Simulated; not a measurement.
ZnO$_{2}$

The calculation's input:

```
crystal:
  lattice:
    - [4.9489338518, 0.0, 0.0]
    - [0.0, 4.9489338518, 0.0]
    - [0.0, 0.0, 4.9489338518]
  atoms:
    - { symbol: Zn, position: [0.0, 0.5, 0.5] }
    - { symbol: Zn, position: [0.5, 0.5, 0.0] }
    - { symbol: Zn, position: [0.5, 0.0, 0.5] }
    - { symbol: Zn, position: [0.0, 0.0, 0.0] }
    - { symbol: O, position: [0.4128353697, 0.0871646303, 0.9128353697] }
    - { symbol: O, position: [0.0871646303, 0.9128353697, 0.4128353697] }
    - { symbol: O, position: [0.9128353697, 0.4128353697, 0.0871646303] }
    - { symbol: O, position: [0.5871646303, 0.5871646303, 0.5871646303] }
    - { symbol: O, position: [0.4128353697, 0.4128353697, 0.4128353697] }
    - { symbol: O, position: [0.0871646303, 0.5871646303, 0.9128353697] }
    - { symbol: O, position: [0.9128353697, 0.0871646303, 0.5871646303] }
    - { symbol: O, position: [0.5871646303, 0.9128353697, 0.0871646303] }
basis:
  ecutwfc: 420
kpoints:
  mp_grid: { grid: [4, 4, 4] }
hamiltonian:
  xc: pbe
scf:
  occupations: { method: gaussian, width: 0.05 }
output:
  forces: true
  stress: true
  eigenvalues: true
  write_density: true
  write_potential: true
  elf: true
  volumetric_format: npy
```

Command:

```sh
dft run input.yaml --threads 2 --pin off --max-ram 5120MiB --backend cpu --events-out ev --progress --plain --runs-dir out
```

Below, planes, directions and counts refer to the conventional cell (a = 4.95 Å, b = 4.95 Å, c = 4.95 Å, α = 90.00°, β = 90.00°, γ = 90.00°).

Space group Pa-3; a structure from a database of computed crystals, not necessarily the ambient phase.

All numbers below come from an electronic-structure code, DFT PBE, scalar-relativistic, plane waves, PAW.

In a PAW calculation such maps are meaningful between the atoms, not at the nuclei.

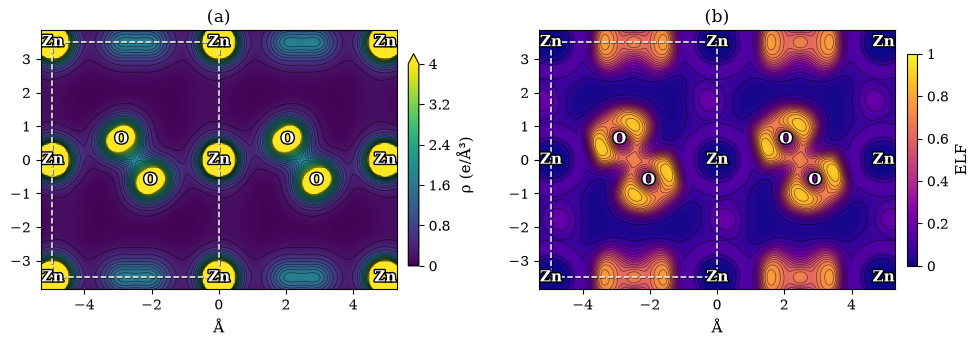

Figure 1. (a) valence electron density; (b) ELF on the (110) plane of the conventional cell.

> What does the map show?

Atoms in the plane: Zn and O.
Atoms just off the plane (O, 0.6 Å away) can leave unmarked features too.
O–O (1.49 Å): ρ is about 1.8 e/Å³ halfway; the ELF peaks at about 0.70 between the atoms.
Zn–O (2.13 Å): ρ at the midpoint is about 0.43 e/Å³; the ELF peaks at about 0.90 in the valence shell of O, 0.6 Å from its nucleus, and is about 0.20 at the midpoint (no localised pair shows between them).
Between the atoms the lowest density in this plane is 0.03 e/Å³.

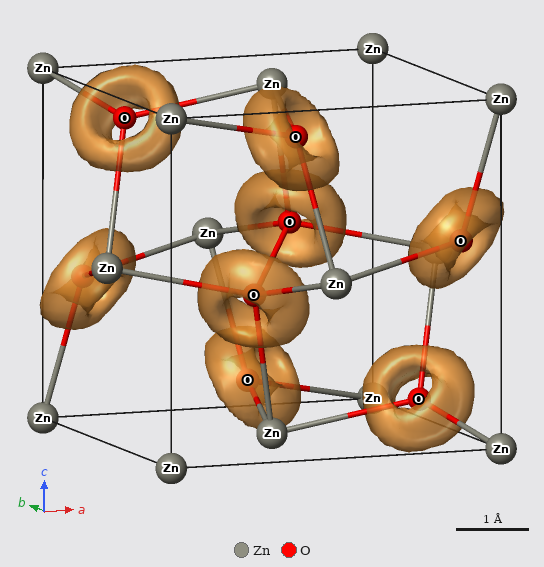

Figure 2. Isosurface of the ELF at 0.8 (orange), seen slightly off an axis. Core shells and regions of very low density are left out. Sticks mark near contacts.

> Where are the electrons localised?

The surface consists of eight regions wrapped around O (the valence shell of each), counted in one cell of 12 atoms. Regions shared between cells count once.

> Does the calculation make it a metal, or give it a gap?

It is gapped, with a Kohn–Sham gap of 2.3 eV on the k-point mesh (the band edges may lie off the mesh, which would make the gap smaller).

Cost: the PBE single point behind this (12 atoms in its input) took 2.9 s (wall time) on 2 threads of Arm Neoverse V2, with a peak memory of 0.43 GiB. The host was shared with other jobs. The program was a development build.
